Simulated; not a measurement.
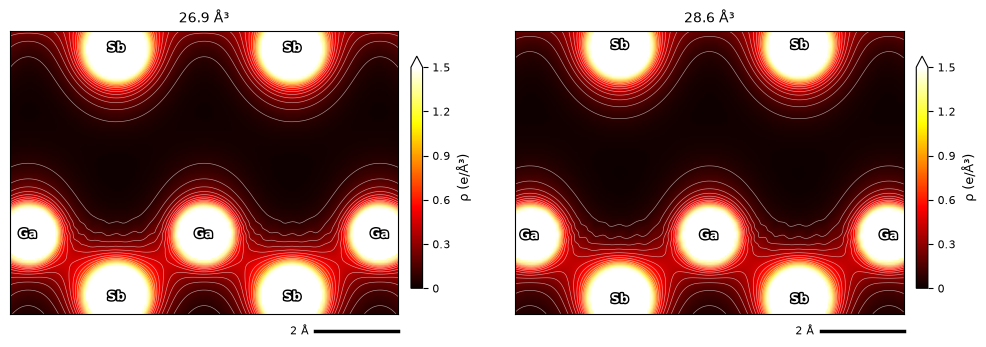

GaSb. The valence charge density (pseudo) of cells scaled evenly to different volumes (given per atom above each panel), on the (101̄) plane of each (indices in the axes of the cell below), at one length scale and on one colour scale.

Theory: Kohn-Sham DFT of a periodic cell, r2SCAN with rVV10, built-in PAW.

The largest cell:

```
Sb Ga
1.0
     0.00000    3.05900    3.05900
     3.05900    0.00000    3.05900
     3.05900    3.05900    0.00000
Sb Ga
1 1
Direct
  0.75000 0.75000 0.75000
  0.00000 0.00000 0.00000
```

| volume (Å³/atom) | Ga–Sb contact in the plane (Å) | ρ at its midpoint (e/Å³) | pressure (GPa) | gap on the mesh (eV) | 
| --- | --- | --- | --- | --- |
| 26.91 | 2.595 | 0.459 | 3.5 | 0.82 | 
| 27.48 | 2.613 | ? | ? | ? | 
| 28.62 | 2.649 | 0.425 | −0.4 | 0.46 | 

> What values belong in the row with question marks?

Over the known rows ln ρ falls by 1.43 per Å of Ga–Sb distance (the line through the two), which gives 0.447 e/Å³ at 2.613 Å; the calculation gives 0.447 e/Å³. For the pressure, a straight line in volume between the neighbouring rows gives 2.2 GPa; the calculation gives 2.1. For the gap on the mesh, a straight line in volume between the neighbouring rows gives 0.70 eV; the calculation gives 0.77.

Time and hardware: 3 timed runs behind this (inputs of 2 atoms) took 7.3 to 7.8 s of wall time each, on 2 threads of Arm Neoverse V1. Launch command: `dft run input.yaml --threads 2 --pin off --max-ram 5120MiB --backend cpu --events-out ev --progress --plain --runs-dir out`. The hosts were shared, so the times are rough. The program was a development build.
